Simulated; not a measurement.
# LiBe: what the fields show

```cif
data_structure
_symmetry_space_group_name_H-M 'P 1'
_symmetry_Int_Tables_number 1
_cell_length_a 2.8112
_cell_length_b 2.8112
_cell_length_c 2.8112
_cell_angle_alpha 90.000
_cell_angle_beta 90.000
_cell_angle_gamma 90.000
_cell_volume 22.22
loop_
_atom_site_label
_atom_site_type_symbol
_atom_site_fract_x
_atom_site_fract_y
_atom_site_fract_z
_atom_site_occupancy
Be1 Be 0.50000 0.50000 0.50000 1
Li1 Li 0.00000 0.00000 0.00000 1
```

Space group Pm-3m; a structure from a database of computed crystals, not necessarily the ambient phase.

Method: Kohn-Sham DFT of a periodic cell, PBE, built-in PAW.

Core electrons are frozen (PAW), and the valence fields are smoothed inside the atomic spheres.

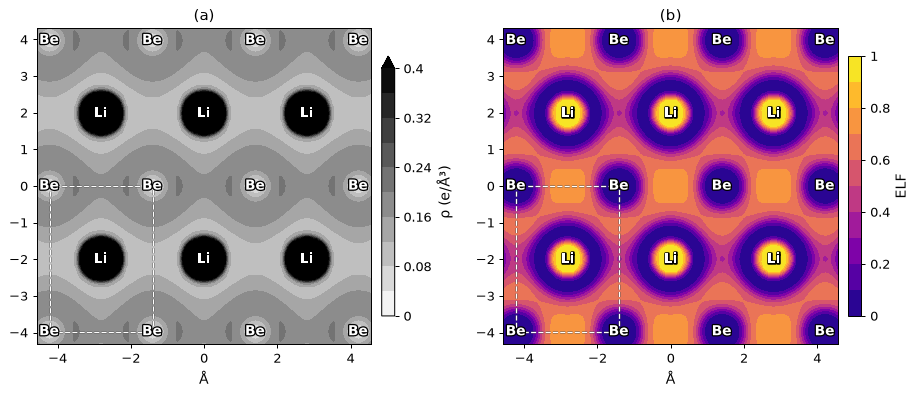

Figure 1. (a) valence charge density (pseudo); (b) ELF on the (11̄0) plane of the conventional cell.

### Interpret the plot.

The plane passes through Be and Li nuclei.
Li–Be (2.43 Å): ρ at the midpoint is about 0.14 e/Å³; the ELF peaks at about 0.60 between the atoms.
Between the atoms the lowest density in this plane is 0.1 e/Å³.
The features right at Li lie inside the PAW spheres, where the map follows smoothed inner orbitals and isn't to be read closely.

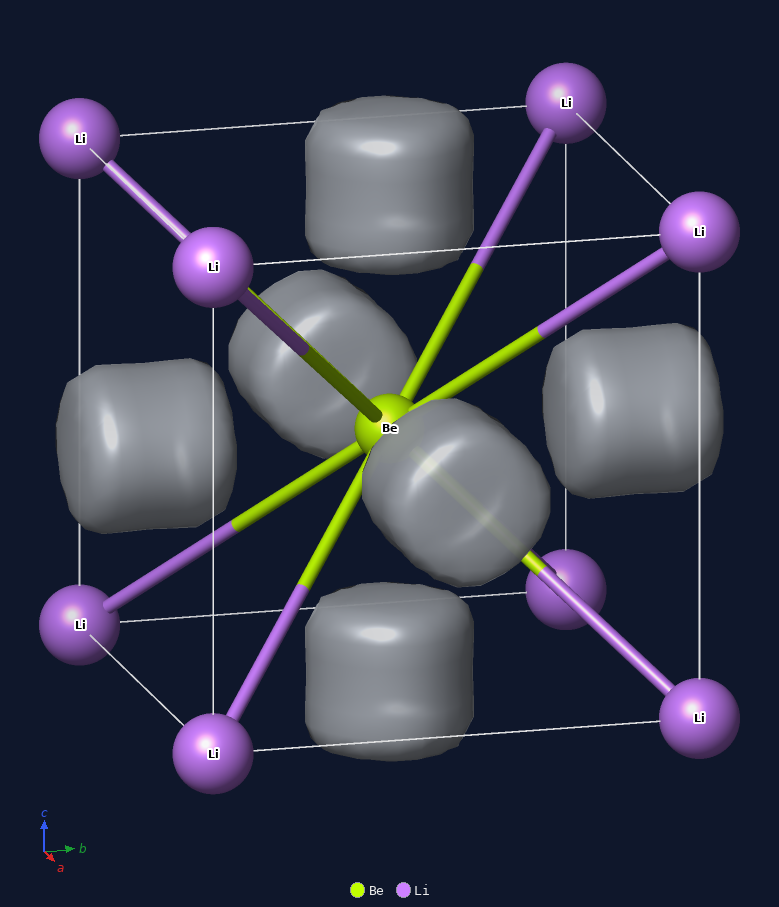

Figure 2. Isosurface of the electron localisation function at 0.7 (grey), seen slightly off an axis. Only the valence region is drawn (cores and ρ < 0.01 e/Å³ removed). Sticks mark near contacts.

### What do the ELF domains correspond to?

At this value the surface marks out three pockets between the atoms, centred on no nucleus (multi-centre or interstitial), counted in one cell of 2 atoms. Regions shared between cells count once.

### Metal or insulator at this level of theory?

It has no gap at the Fermi level at this level of theory.

Time and hardware: the PBE band structure behind this (2 atoms in its input) took 0.74 s on 2 threads of Arm Neoverse V1, with a peak memory of 0.25 GiB. Command: `dft run input.yaml --threads 2 --pin off --max-ram 5632MiB --backend cpu --events-out ev --progress --plain --runs-dir out`. The host was shared, and the program was a development build.
